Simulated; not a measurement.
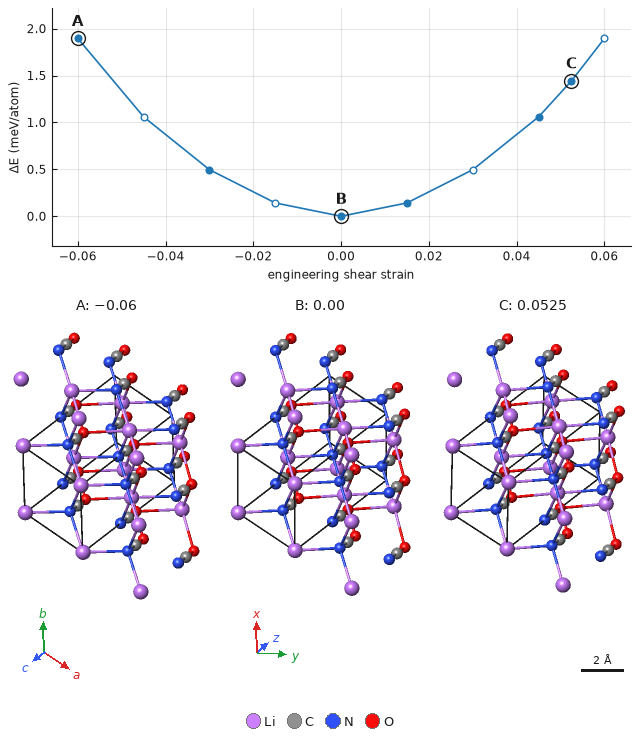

A scan of solid LiCNO (R3m): the cell is strained in shear in the xy plane, with the atoms kept at their fractional coordinates. x, y and z are the Cartesian axes of the input. The lettered frames are marked on the plot. Hollow markers are points alike by symmetry, not computed again. A ball-and-stick model of the conventional cell (3 times the calculation's cell), repeated 2 × 2 × 1 with one cell outlined, seen along the c axis, with a slight tilt. Lengths and directions refer to the drawn axes.

Theory: DFT LDA, scalar-relativistic, plane waves, PAW. Settings: plane-wave cutoff 420 eV; k-point mesh 9 × 9 × 9; occupations gaussian; smearing width 0.05 eV; no spin polarisation. Energies (free energies at the smearing named) are counted from the cell as listed in its source, which wasn't relaxed.

Question: Describe the profile.

Answer: Of the computed points the lowest is at the strain 0.00, 0.00 meV/atom. The end points stand at 1.89 meV/atom (−0.06) and 1.89 meV/atom (0.06). The unrelaxed reference is under a pressure of −6.1 GPa. The distortion takes the space group from R3m to P1. At the strain −0.06 the cell of the drawing goes a 3.288 → 3.374 Å, b 3.288 → 3.289 Å, γ 120.0° → 122.6°.

The computed points:

```csv
engineering shear strain,ΔE (meV/atom)
−0.0600,1.89
−0.0450,1.06
−0.0300,0.50
−0.0150,0.14
0.0000,0.00
0.0150,0.14
0.0300,0.50
0.0450,1.06
0.0525,1.44
0.0600,1.89
```

Points that are alike by symmetry were computed once.

Run times: 6 of the runs behind this (LDA single point; inputs of 4 atoms) took 5.1 to 21 s of wall time each (median 21 s), on one thread (processor not recorded). The program was a development build.
